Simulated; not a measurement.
## Geometry relaxation of RbCl

- system: RbCl (Pm-3m, 8 atoms in the cell)
- method: DFT PBEsol, scalar-relativistic, plane waves, PAW, no spin polarisation

The structure derives from a Materials Project entry. It belongs to a series of runs on one base structure; here: 0 of 4 Rb sites taken by K, cell and atoms relaxed. Figures and captions count atoms from 1; the log counts them from 0 in places.

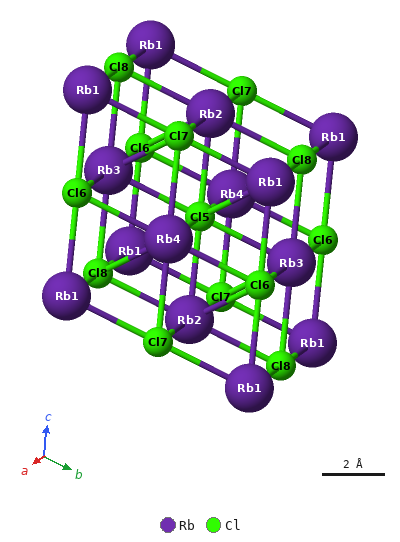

**Figure 1.** The structure as given in the input (ball-and-stick view of the cell of the calculation, seen slightly off an axis; atoms are numbered from 1 in the order of the input). Near neighbours in the crystal (not all of them lie inside the picture): Rb has 8 Cl at 3.36 Å; Cl has 8 Rb at 3.36 Å.

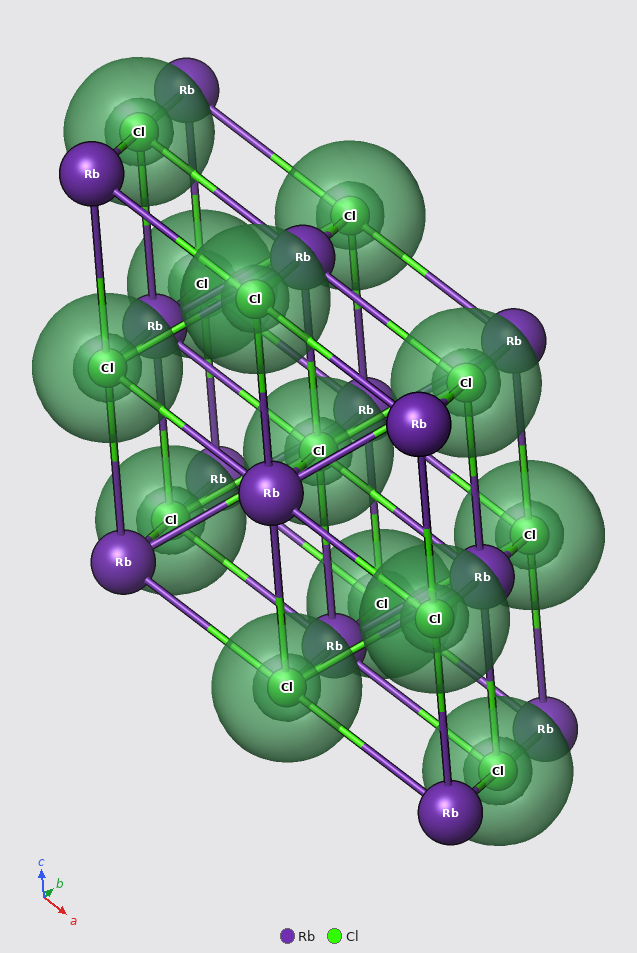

**Figure 2.** Isosurface of the electron localisation function at 0.8 (green), seen slightly off an axis. Core shells and regions of very low density are left out. Sticks mark near contacts. The outline is the calculation cell. Along the contacts the grid gives the following. In a PAW calculation such maps are meaningful between the atoms, not at the nuclei.

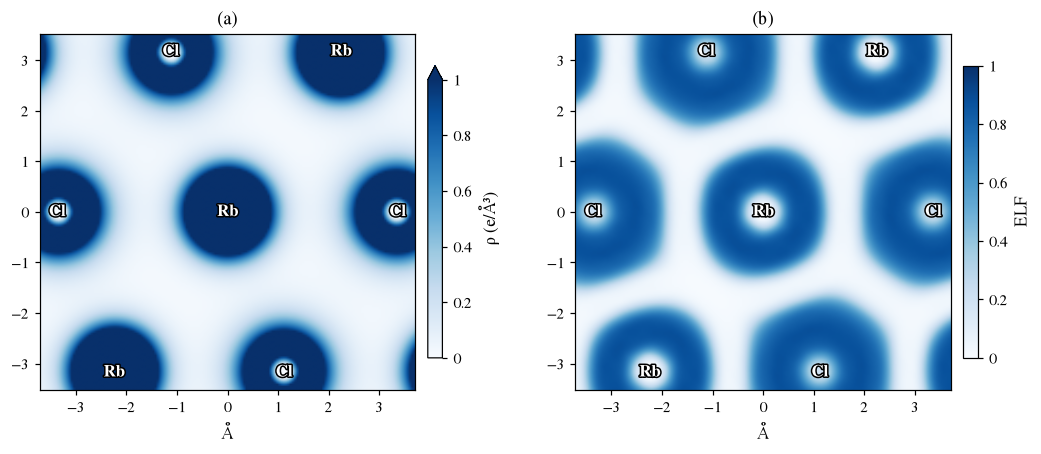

**Figure 3.** (a) valence charge density (pseudo); (b) electron localisation function on the (010) plane of the calculation cell. The plane passes through Rb and Cl nuclei. Rb–Cl (3.36 Å): the density is about 0.07 e/Å³ at the midpoint; the ELF is about 0.05 at the midpoint, which marks ionic bonding with no shared pair. Away from the nuclei the density in this plane falls to 0.02 e/Å³ at its lowest. The strong features right at Rb lie inside the PAW spheres (semicore, d or f shells) and say nothing about bonding.

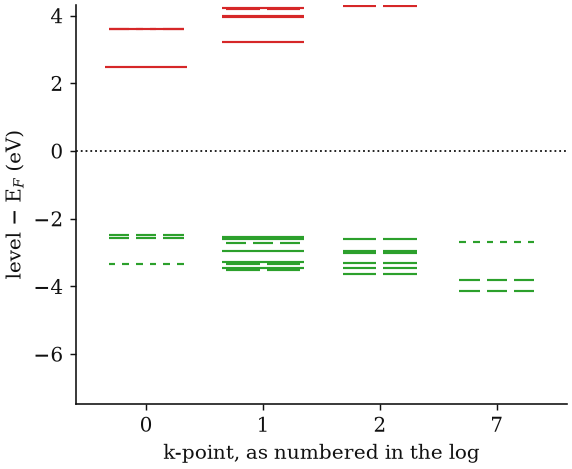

**Figure 4.** Kohn–Sham levels near the Fermi level (dotted) at the few k-points that the log prints; levels within 0.02 eV of each other stand side by side. Among these points the highest filled and lowest empty levels are 4.95 eV apart, which is the gap on the mesh.

These pictures come from the run below.

### Input file
```yaml
crystal:
  lattice:
    - [-3.8848680623, 3.8848680623, 3.8848680623]
    - [3.8848680623, -3.8848680623, 3.8848680623]
    - [3.8848680623, 3.8848680623, -3.8848680623]
  atoms:
    - { symbol: Rb, position: [0.0, 0.0, 0.0] }
    - { symbol: Rb, position: [0.5, 0.5, 0.0] }
    - { symbol: Rb, position: [0.5, 0.0, 0.5] }
    - { symbol: Rb, position: [0.0, 0.5, 0.5] }
    - { symbol: Cl, position: [0.5, 0.5, 0.5] }
    - { symbol: Cl, position: [0.0, 0.0, 0.5] }
    - { symbol: Cl, position: [0.0, 0.5, 0.0] }
    - { symbol: Cl, position: [0.5, 0.0, 0.0] }
basis:
  ecutwfc: 420
kpoints:
  mp_grid: { grid: [4, 4, 4] }
hamiltonian:
  xc: pbesol
scf:
  occupations: { method: gaussian, width: 0.02 }
output:
  forces: true
  stress: true
  eigenvalues: true
  write_density: true
  write_potential: true
  elf: true
  volumetric_format: npy
relax:
  adjacent_minimum: "off"
  f_tol: 0.015
  max_steps: 60
  cell: { stress_tol: 0.15 }
```

Command:
```bash
dft run input.yaml --threads 1 --pin off --max-ram 2560MiB --backend cpu --events-out ev --progress --plain --runs-dir out
```

### Log
```
Engine: dft, x86_64-unknown-linux-gnu
Pseudopotentials: kind: paw
Pseudopotential: Rb, paw, valence charge 9, recommended cutoff 420 eV (normal), Rb.paw
Pseudopotential: Cl, paw, valence charge 7, recommended cutoff 420 eV (normal), Cl.paw
Functional definition: PBEsol
  exchange = pbesol_x
  correlation = pbesol_c
Crystal: 8 atoms, lattice volume = 234.525 Å³
Basis set: ecut = 420 eV, 4585 PW (Γ), exchange–correlation on 90×90×90 points (8 copies of the dense FFT grid, shifted against one another)
Bands: 40, of which v1, the nominal top of the filled ones, is band 32 counted from 1 (31 counted from 0)
Symmetry: 192 space group operations
Space group: Pm-3m (ITA 221), of the structure as read, at distance tolerance 6.2e-5 Å
k-points: 8 of 64
Non-local potential: Rb, projectors of the file, l = 0: 3, l = 1: 2, l = 2: 2
Non-local potential: Cl, projectors of the file, l = 0: 2, l = 1: 2, l = 2: 2
PAW form: soft (Blöchl's): semilocal exchange-correlation on the pseudo side does not see the compensation charge
PAW frozen core: Rb, regenerated for the run's functional, and the local potential with it (the file was generated under x = pbe(κ = 0.804, μ = 0.2195149727645171), c = pbe(β = 0.06672455060314922))
PAW frozen core: Cl, regenerated for the run's functional, and the local potential with it (the file was generated under x = pbe(κ = 0.804, μ = 0.2195149727645171), c = pbe(β = 0.06672455060314922))
PAW one-centre angular grid: Rb, 110 points (default); XC on 64 Gauss nodes
PAW one-centre angular grid: Cl, 110 points (default); XC on 64 Gauss nodes
Initial density: superposition of atomic densities (neutral atoms: chi_scale 0, normalization atom), corrected by the library's trained network
Initial wavefunctions: pseudopotential atomic-orbital guess
Functional: x = pbesol(κ = 0.804, μ = 0.12345679012345678), c = pbesol(β = 0.046)
SCF iter   1: F=—  HF=-17126.472914 eV  |F-HF|=—  |Δ(HF+E_count)|=         —  Δρ=3.81e-3  dr2=5.34e-2  ethr=1.77e-3  ⟨swp⟩=11.8  Hψ=1664  notcnv=0
preconditioner: auto → Resta (q_TF=auto, 2.197 Å⁻¹)  ε∞=3.0  [insulator: Δε(μ)=4.863 eV  Ē_g=12.959 eV  σ=0.020 eV  W_gap=1.00  n_scr=42 (ndim 8)  ℏωp=18.1 eV  f_vac=0.000  D(μ)=0.00/eV (n_scr^D=0)  ε∞_Penn≈3.0]
SCF iter   2: F=—  HF=-17126.459445 eV  |F-HF|=—  |Δ(HF+E_count)|=   1.35e-2  Δρ=1.23e-3  dr2=4.57e-3  ethr=8.35e-5  ⟨swp⟩=2.5  Hψ=527  notcnv=0  defer=25
SCF iter   3: F=—  HF=-17126.459143 eV  |F-HF|=—  |Δ(HF+E_count)|=   3.02e-4  Δρ=4.71e-4  dr2=4.53e-4  ethr=7.14e-6  ⟨swp⟩=2.5  Hψ=474  notcnv=0  defer=25
SCF iter   4: F=—  HF=-17126.459332 eV  |F-HF|=—  |Δ(HF+E_count)|=   1.88e-4  Δρ=5.09e-5  dr2=3.85e-6  ethr=7.07e-7  ⟨swp⟩=2.4  Hψ=455  notcnv=0  defer=25
SCF iter   5: F=—  HF=-17126.459167 eV  |F-HF|=—  |Δ(HF+E_count)|=   1.64e-4  Δρ=6.87e-6  dr2=1.09e-7  ethr=6.01e-9  ⟨swp⟩=2.1  Hψ=488  notcnv=0  defer=25
SCF iter   6: F=-17126.459168 eV  HF=-17126.459168 eV  |F-HF|=5.26e-9  |Δ(HF+E_count)|=   2.50e-7  Δρ=1.10e-6  dr2=2.48e-9  ethr=1.56e-10  ⟨swp⟩=14.6  Hψ=2474  notcnv=0
SCF 1 converged in 6 iterations: F = -17126.459168 eV  dr2 = 2.48e-9
  greatest PAW one-centre occupation: 0.973 electrons in one spin orbital (limit 2), on the Rb atom at site 3 (counted from 0), in its partial waves of l = 0
relax step   1: F+E_penalty+E_count = -17126.45916761 eV  Δ(F+E_penalty+E_count) = +0.000e0 eV  max|allowed force component| = 2.596e-29 eV/Å  Δτ_max = 0.0000 Å  P = +0.034 GPa  Ω = 234.525 Å³  (6 SCF iters, dr2 threshold 1.00e-7 eV, accepted)
Initial density: handed on by an earlier stage of this run
Initial wavefunctions: pseudopotential atomic-orbital guess (no wavefunctions were taken with the density)
iter 1 solved again at ethr=7.35e-8 eV; its pass at ethr=3.10e-3 eV (dr2=4.70e-5 eV) is discarded
SCF iter   1: F=—  HF=-17126.459324 eV  |F-HF|=—  |Δ(HF+E_count)|=         —  Δρ=1.11e-6  dr2=2.42e-9  ethr=7.35e-8  ⟨swp⟩=4.5  Hψ=2635  notcnv=0
eigensolver tolerance schedule: the retry pair's looser diagonalisation over-reported the residual by 19437.53 of it (diagonalisation noise at 0.86 of the residual, at the tolerance the schedule requests for it); recorded, not acted on — ethr = c·dr2/N_el stays at c = 1.0e-1
preconditioner: auto → Resta (q_TF=auto, 2.197 Å⁻¹)  ε∞=2.9  [insulator: Δε(μ)=4.947 eV  Ē_g=12.996 eV  σ=0.020 eV  W_gap=1.00  n_scr=42 (ndim 8)  ℏωp=18.1 eV  f_vac=0.000  D(μ)=0.00/eV (n_scr^D=0)  ε∞_Penn≈2.9]
SCF iter   2: F=—  HF=-17126.459168 eV  |F-HF|=—  |Δ(HF+E_count)|=   1.57e-4  Δρ=7.00e-7  dr2=1.06e-9  ethr=3.78e-12  ⟨swp⟩=3.6  Hψ=871  notcnv=0
SCF iter   3: F=-17126.459168 eV  HF=-17126.459168 eV  |F-HF|=7.28e-12  |Δ(HF+E_count)|=   2.45e-9  Δρ=1.86e-7  dr2=5.72e-11  ethr=1.13e-12  ⟨swp⟩=10.0  Hψ=2005  notcnv=0
SCF 2 converged in 3 iterations: F = -17126.459168 eV  dr2 = 5.72e-11
relax step   2: F+E_penalty+E_count = -17126.45916761 eV  Δ(F+E_penalty+E_count) = -5.530e-10 eV  max|allowed force component| = 1.800e-29 eV/Å  Δτ_max = 0.0000 Å  P = +0.034 GPa  Ω = 234.525 Å³  stress off target by 3.44e-2 GPa  SCF on the basis re-selected at this cell (its energy is not comparable with the rows above)  (3 SCF iters)
basis re-selected at this cell: Δ(F+E_penalty+E_count) = -5.530e-10 eV, ΔP = -0.000 GPa vs the last step (what re-selecting the basis moved, of the pressure what is left beyond the Pulay correction that the steps carried, after the strain that the cell walked since its last selection, with what the two solves' SCF thresholds leave and, on support functions, any second-order correction that the steps lacked; it is no measure of the basis error at this ecutwfc). This SCF's stress stands 3.44e-2 GPa from its target on what of the cell is left free (relax.cell.stress_tol is 1.50e-1 GPa) and its largest allowed force component is 1.80e-29 eV/Å (relax.f_tol is 1.50e-2 eV/Å): within both
SCF converged after 3 iterations
Free energy (F): -17126.459168 eV
Harris-Foulkes:  -17126.459168 eV  (|F-HF|=7.28e-12)
Internal energy: -17126.459168 eV  (E = F + TS)
E sigma→0 (E₀):  -17126.459168 eV
Fermi energy:    5.329634 eV
--- Per-component energies (eV) ---
  E_band       = -331.068452
  E_kinetic    = 1418.126318
  E_local      = -2788.468099  (includes V_loc(G=0)·N_el)
  E_nonlocal   = 814.128591
  E_hartree    = 701.147505
  E_xc         = -944.550934
  E_vxc        = -1035.439025  (∫ρ·V_xc dr)
  E_paw        = -12844.245038  (= ΣΔE_a)
  E_vpaw       = -141.711899  (= ΣTr[D̂ρ^β])
  E_aug_tail   = 0.000366  (compensation charges beyond the density's cutoff)
  E_ewald      = -3483.406288
  E_core_change = 0.808411  (= ΣΔE_core)
  E_smearing   = -0.000000  (= −TS)
  E_closure    = -0.000000  (closes the sum)
  Σ components = -17126.459168   (vs F -17126.459168, Δ=0.00e0)
--- Forces (eV/Å), atoms counted from 1 ---
  atom   1  Rb    -0.00000000     0.00000000     0.00000000
  atom   2  Rb    -0.00000000    -0.00000000     0.00000000
  atom   3  Rb    -0.00000000    -0.00000000     0.00000000
  atom   4  Rb    -0.00000000     0.00000000    -0.00000000
  atom   5  Cl    -0.00000000     0.00000000     0.00000000
  atom   6  Cl    -0.00000000     0.00000000     0.00000000
  atom   7  Cl    -0.00000000     0.00000000    -0.00000000
  atom   8  Cl    -0.00000000     0.00000000    -0.00000000
  max |Σ_I F_I| component: 2.04e-28 eV/Å
--- Stress (GPa, compression-positive) ---
        0.034383      -0.000000      -0.000000
       -0.000000       0.034383       0.000000
        0.000000      -0.000000       0.034383
  P = ⅓ Tr σ = 0.0344 GPa (0.344 kbar)
--- Band table (eV; the first three rows and the last of 8) ---
  k-point 0: bands = ["-21.5652", "-21.4831", "-21.4831", "-21.4831", "-9.5736", "-9.3575", "-9.3575", "-9.3575", "-5.9893", "-5.9893", "-5.9893", "-5.9893", "-5.9893", "-5.9893", "-5.4722", "-5.4722", "-5.4722", "-5.3322", "-5.3322", "-5.3322", "1.9790", "1.9790", "1.9790", "1.9790", "1.9790", "1.9790", "2.7671", "2.7671", "2.7671", "2.8560", "2.8560", "2.8560", "7.8031", "8.9220", "8.9220", "8.9431", "8.9431", "8.9431", "9.6980", "9.6980"]
  k-point 1: bands = ["-21.5527", "-21.4946", "-21.4834", "-21.4834", "-9.5763", "-9.4301", "-9.3765", "-9.3765", "-5.9302", "-5.9302", "-5.9171", "-5.8887", "-5.8887", "-5.8228", "-5.5517", "-5.4627", "-5.4487", "-5.4211", "-5.4211", "-5.3495", "1.8285", "1.8285", "1.8621", "1.9922", "1.9922", "2.0644", "2.3662", "2.6087", "2.6158", "2.6158", "2.7368", "2.7958", "8.5439", "9.2899", "9.3288", "9.5226", "9.5226", "9.5458", "10.0390", "10.2692"]
  k-point 2: bands = ["-21.5232", "-21.5232", "-21.4838", "-21.4838", "-9.5393", "-9.5393", "-9.3950", "-9.3950", "-5.8705", "-5.8705", "-5.7381", "-5.7381", "-5.6785", "-5.6785", "-5.6197", "-5.6197", "-5.5547", "-5.5547", "-5.3961", "-5.3961", "1.6874", "1.6874", "1.8811", "1.8811", "2.0264", "2.0264", "2.3026", "2.3026", "2.3697", "2.3697", "2.7220", "2.7220", "9.6095", "9.6095", "10.0403", "10.0403", "10.6100", "10.6100", "10.9469", "10.9469"]
  k-point 7: bands = ["-21.5219", "-21.5219", "-21.5219", "-21.4464", "-9.6129", "-9.6129", "-9.6129", "-9.2246", "-5.8377", "-5.8377", "-5.8377", "-5.6992", "-5.6992", "-5.6992", "-5.3888", "-5.3888", "-5.3888", "-5.3888", "-5.3888", "-5.3888", "1.2035", "1.2035", "1.2035", "1.5173", "1.5173", "1.5173", "2.6317", "2.6317", "2.6317", "2.6317", "2.6317", "2.6317", "10.3577", "10.3577", "10.3577", "11.0981", "11.0981", "11.0981", "11.2429", "11.2429"]
--- Relaxed structure (1 steps of the walk, 1 accepted, 1 SCFs on fresh bases) ---
  F+E_penalty+E_count = -17126.45916761 eV   max|allowed force component| = 1.800e-29 eV/Å   (the final SCF, on the basis selected at the relaxed cell)
  cell:  # Å, volume = 234.5248 Å³
    - [-3.8848680623, 3.8848680623, 3.8848680623]
    - [3.8848680623, -3.8848680623, 3.8848680623]
    - [3.8848680623, 3.8848680623, -3.8848680623]
  atoms:
    - { symbol: Rb, position: [0.0, 0.0, 0.0] }
    - { symbol: Rb, position: [0.5000000000000001, 0.5000000000000001, 0.0] }
    - { symbol: Rb, position: [0.5000000000000001, 0.0, 0.5000000000000001] }
    - { symbol: Rb, position: [0.0, 0.5000000000000001, 0.5000000000000001] }
    - { symbol: Cl, position: [0.5000000000000001, 0.5000000000000001, 0.5000000000000001] }
    - { symbol: Cl, position: [0.0, 0.0, 0.5000000000000001] }
    - { symbol: Cl, position: [0.0, 0.5000000000000001, 0.0] }
    - { symbol: Cl, position: [0.5000000000000001, 0.0, 0.0] }
```

### Trajectory as extended XYZ (Å, eV, eV/Å), 2 frames, from step=1 to step=2
```
8
Lattice="-3.8849 3.8849 3.8849 3.8849 -3.8849 3.8849 3.8849 3.8849 -3.8849" Properties=species:S:1:pos:R:3:forces:R:3 step=1 energy=-17126.45917 pressure_GPa=0.03
Rb    0.0000    0.0000    0.0000    0.0000   0.0000   0.0000
Rb    0.0000    0.0000    3.8849    0.0000   0.0000   0.0000
Rb    0.0000    3.8849    0.0000    0.0000   0.0000   0.0000
Rb    3.8849    0.0000    0.0000    0.0000   0.0000   0.0000
Cl    1.9424    1.9424    1.9424    0.0000   0.0000   0.0000
Cl    1.9424    1.9424   -1.9424    0.0000   0.0000   0.0000
Cl    1.9424   -1.9424    1.9424    0.0000   0.0000   0.0000
Cl   -1.9424    1.9424    1.9424    0.0000   0.0000   0.0000
8
Lattice="-3.8849 3.8849 3.8849 3.8849 -3.8849 3.8849 3.8849 3.8849 -3.8849" Properties=species:S:1:pos:R:3:forces:R:3 step=2 energy=-17126.45917 pressure_GPa=0.03
Rb    0.0000    0.0000    0.0000    0.0000   0.0000   0.0000
Rb    0.0000    0.0000    3.8849    0.0000   0.0000   0.0000
Rb    0.0000    3.8849    0.0000    0.0000   0.0000   0.0000
Rb    3.8849    0.0000    0.0000    0.0000   0.0000   0.0000
Cl    1.9424    1.9424    1.9424    0.0000   0.0000   0.0000
Cl    1.9424    1.9424   -1.9424    0.0000   0.0000   0.0000
Cl    1.9424   -1.9424    1.9424    0.0000   0.0000   0.0000
Cl   -1.9424    1.9424    1.9424    0.0000   0.0000   0.0000
```

### Key numbers

- outcome: converged
- space group (tolerance 0.01 Å): Pm-3m (221)
- electrons treated: 64
- free energy: −17126.4592 eV
- Fermi energy: 5.330 eV
- gap on the k-point mesh: 4.95 eV
- pressure: 0.03 GPa
- final volume: 234.52 Å³
- largest force (length of the vector) at the end: under 0.001 eV/Å
- final cell: a = 6.729 Å, b = 6.729 Å, c = 6.729 Å, α = 109.47°, β = 109.47°, γ = 109.47°
- hardware: 1 thread of Intel Xeon (Sapphire Rapids), 64 GiB of memory available, shared host
- wall time: 7.8 s
- peak memory: 0.48 GiB
